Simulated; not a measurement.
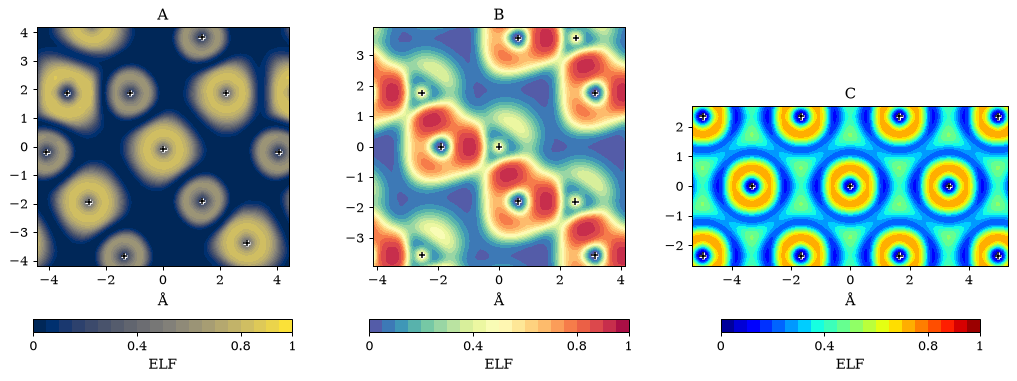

The ELF of 3 systems, each on a plane through atoms (crosses mark nuclei in the plane).

The calculation used an electronic-structure code, DFT PBE, scalar-relativistic, plane waves, PAW.

System 1: Si$_{15}$C$_{16}$ (cell charge −3, with a compensating background) (cell with a defect), the (001) plane of the calculation cell. Spin-polarised.

System 2: Na$_{16}$NF$_{16}$ (cell charge −1, with a compensating background) (cell with a defect), the (011̄) plane of the calculation cell. 

```
CELL_PARAMETERS angstrom
-4.69998 4.69998 4.69998
4.69998 -4.69998 4.69998
4.69998 4.69998 -4.69998
ATOMIC_POSITIONS crystal
Na 0.99479 0.25000 0.74282
Na 0.99802 0.50521 0.50521
Na 0.99479 0.74282 0.25000
Na 0.25000 0.99479 0.74282
Na 0.97917 0.97917 0.97917
Na 0.25000 0.25000 0.52083
Na 0.25000 0.52083 0.25000
Na 0.50198 0.75718 0.75718
Na 0.25000 0.74282 0.99479
Na 0.50521 0.99802 0.50521
Na 0.52083 0.25000 0.25000
Na 0.75718 0.50198 0.75718
Na 0.50521 0.50521 0.99802
Na 0.75718 0.75718 0.50198
Na 0.74282 0.99479 0.25000
Na 0.74282 0.25000 0.99479
F 0.50762 0.74944 0.25000
F 0.49183 0.99238 0.99238
F 0.50762 0.25000 0.74944
F 0.74944 0.50762 0.25000
F 0.56521 0.56521 0.56521
F 0.75056 0.75056 0.00817
F 0.75056 0.00817 0.75056
F 0.93479 0.25000 0.25000
F 0.74944 0.25000 0.50762
F 0.99238 0.49183 0.99238
F 0.00817 0.75056 0.75056
F 0.25000 0.93479 0.25000
F 0.99238 0.99238 0.49183
F 0.25000 0.25000 0.93479
F 0.25000 0.50762 0.74944
F 0.25000 0.74944 0.50762
N 0.25000 0.25000 0.25000
```

System 3: Ta, the (110) plane of the conventional cell. Space group Im-3m; a cell that goes back to a database of computed crystals (as listed there, or changed since), not necessarily the ambient phase; computed without spin polarisation.

```
Ta
1.0
     3.31906    0.00000    0.00000
     0.00000    3.31906    0.00000
     0.00000    0.00000    3.31906
Ta
2
Direct
  0.00000 0.00000 0.00000
  0.50000 0.50000 0.50000
```

Which map belongs to which system?

Answer. Panel A is system 2, Na$_{16}$NF$_{16}$: the plane holds Na, F and N. Na–F (2.14 Å): the ELF peaks at about 0.80 in the valence shell of F, 0.6 Å from its nucleus, and is about 0.05 at the midpoint: no localised pair shows between them. Panel B is system 1, Si$_{15}$C$_{16}$: the plane holds Si and C. Si–C (1.88 Å): the ELF peaks at about 0.95 between the atoms. Panel C is system 3, Ta: the plane holds Ta. Ta–Ta (2.87 Å): the ELF is about 0.30 at the midpoint; no shared electron pair shows on this line.

Wall time of the runs: PBE cell relaxation, 6.6 s on one thread of Intel Xeon 6975P-C (Granite Rapids); PBE relaxation (2 runs, 31 to 33 atoms), 24 to 51 s each on 4 threads of Arm Neoverse V1. Launch command of the longest: `dft run input.yaml --threads 4 --pin off --max-ram 6144MiB --backend cpu --events-out ev --progress --plain --runs-dir out`. The times give a sense of scale, and aren't a controlled comparison. The hosts were shared, so the times are rough. The program was a development build.
